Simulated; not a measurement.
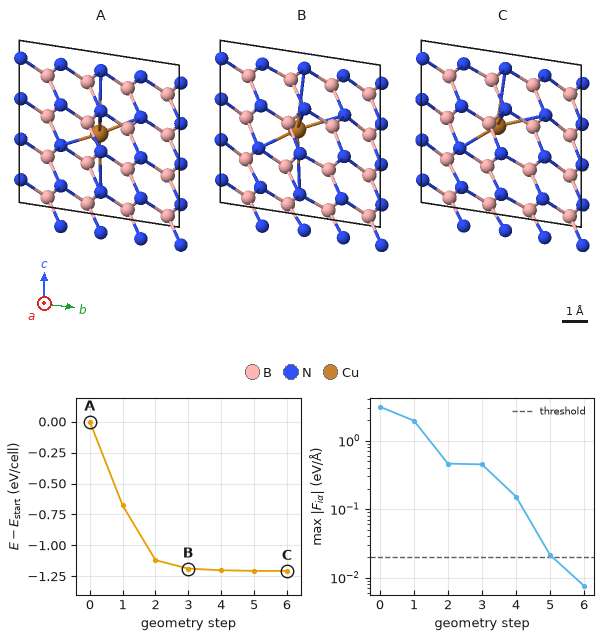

Frames of a relaxation of a defect cell of composition CuB$_{16}$N$_{16}$ (cell charge +1), marked on the history of the run. Style: ball-and-stick. Shown: the cell of the calculation (origin shifted), along the a axis.

Case: Cu interstitial, charge +1, atoms relaxed.

These are results of DFT PBE+D3(BJ), scalar-relativistic, plane waves, PAW, not measurements.

Input file:
```yaml
crystal:
  lattice:
    - [-5.0122276282, 2.8938109704, 3.2948837601]
    - [0.0, -5.7876219408, 3.29488376]
    - [5.0122276282, 2.8938109704, 3.2948837601]
  atoms:
    - { symbol: B, position: [0.2496975441, 0.7496975441, 0.9996975441] }
    - { symbol: B, position: [0.4996975441, 0.4996975441, 0.9996975441] }
    - { symbol: B, position: [0.7496975441, 0.2496975441, 0.9996975441] }
    - { symbol: B, position: [0.9996975441, 0.7496975441, 0.2496975441] }
    - { symbol: B, position: [0.9996975441, 0.9996975441, 0.9996975441] }
    - { symbol: B, position: [0.2496975441, 0.4996975441, 0.2496975441] }
    - { symbol: B, position: [0.4996975441, 0.2496975441, 0.2496975441] }
    - { symbol: B, position: [0.7496975441, 0.7496975441, 0.4996975441] }
    - { symbol: B, position: [0.7496975441, 0.9996975441, 0.2496975441] }
    - { symbol: B, position: [0.9996975441, 0.4996975441, 0.4996975441] }
    - { symbol: B, position: [0.2496975441, 0.2496975441, 0.4996975441] }
    - { symbol: B, position: [0.4996975441, 0.7496975441, 0.7496975441] }
    - { symbol: B, position: [0.4996975441, 0.9996975441, 0.4996975441] }
    - { symbol: B, position: [0.7496975441, 0.4996975441, 0.7496975441] }
    - { symbol: B, position: [0.9996975441, 0.2496975441, 0.7496975441] }
    - { symbol: B, position: [0.2496975441, 0.9996975441, 0.7496975441] }
    - { symbol: "N", position: [0.5827354559, 0.0827354559, 0.3327354559] }
    - { symbol: "N", position: [0.8327354559, 0.8327354559, 0.3327354559] }
    - { symbol: "N", position: [0.0827354559, 0.5827354559, 0.3327354559] }
    - { symbol: "N", position: [0.3327354559, 0.0827354559, 0.5827354559] }
    - { symbol: "N", position: [0.3327354559, 0.3327354559, 0.3327354559] }
    - { symbol: "N", position: [0.5827354559, 0.8327354559, 0.5827354559] }
    - { symbol: "N", position: [0.8327354559, 0.5827354559, 0.5827354559] }
    - { symbol: "N", position: [0.0827354559, 0.0827354559, 0.8327354559] }
    - { symbol: "N", position: [0.0827354559, 0.3327354559, 0.5827354559] }
    - { symbol: "N", position: [0.3327354559, 0.8327354559, 0.8327354559] }
    - { symbol: "N", position: [0.5827354559, 0.5827354559, 0.8327354559] }
    - { symbol: "N", position: [0.8327354559, 0.0827354559, 0.0827354559] }
    - { symbol: "N", position: [0.8327354559, 0.3327354559, 0.8327354559] }
    - { symbol: "N", position: [0.0827354559, 0.8327354559, 0.0827354559] }
    - { symbol: "N", position: [0.3327354559, 0.5827354559, 0.0827354559] }
    - { symbol: "N", position: [0.5827354559, 0.3327354559, 0.0827354559] }
    - { symbol: Cu, position: [0.5061810725, 0.5728190428, 0.441516747] }
total_charge: 1
basis:
  ecutwfc: 420
  xc_grid: 2
kpoints:
  mp_grid: { grid: [2, 2, 2], shift: [0.5, 0.5, 0.5] }
hamiltonian:
  xc: pbe
  dispersion: d3bj
scf:
  occupations: { method: gaussian, width: 0.02 }
output:
  forces: true
  stress: false
  eigenvalues: true
  write_density: true
  write_potential: true
  elf: true
  volumetric_format: npy
relax:
  adjacent_minimum: "off"
  f_tol: 0.02
  max_steps: 60
```

Launched with:
```bash
dft run input.yaml --threads 4 --pin off --max-ram 10240MiB --backend cpu --events-out ev --progress --plain --runs-dir out
```

> Describe the path.

The energy falls by 1.206 eV per cell of the calculation in 6 geometry steps. The largest force component goes from 3.1 to 0.0076 eV/Å. The atom that moves furthest is Cu33 (0.38 Å along [−1 −1 2]). Largest moves by element: Cu 0.38 Å, B 0.21 Å, N 0.20 Å. The cell doesn't change. Among the contacts that change: B8–Cu33 1.836 → 2.231 Å, N31–Cu33 2.525 → 2.890 Å, B6–Cu33 1.955 → 2.218 Å, N22–Cu33 1.829 → 2.060 Å. Among the angles between lasting bonds that change: B11–N21–Cu33 107.8° → 93.0°, B8–N22–Cu33 67.0° → 76.3°, B14–N23–Cu33 86.1° → 77.1°. From step 0 to 3: B and Cu atoms move most (0.24 Å), energy −1.187 eV per cell of the calculation. From step 3 to 6: Cu33 moves most (0.15 Å), energy −19.0 meV per cell of the calculation.

```csv
step,"E − E(0), meV/atom","largest force component, eV/Å"
0,0.00,3.1357
1,-20.53,1.9609
2,-33.91,0.4622
3,-35.98,0.4502
4,-36.39,0.1526
5,-36.55,0.0214
6,-36.56,0.0076
```

Limits of the set-up: the periodic images lie only 6.7 Å apart, so the values are limited by the cell's size; the cell is charged, on a uniform background, and energies carry no finite-size correction.

A run of the PBE+D3(BJ) relaxation behind this (33 atoms in its input) took 35 s on 4 threads of Arm Neoverse V2, with a peak memory of 0.87 GiB. The host was shared, so the time is rough. The program was a development build.
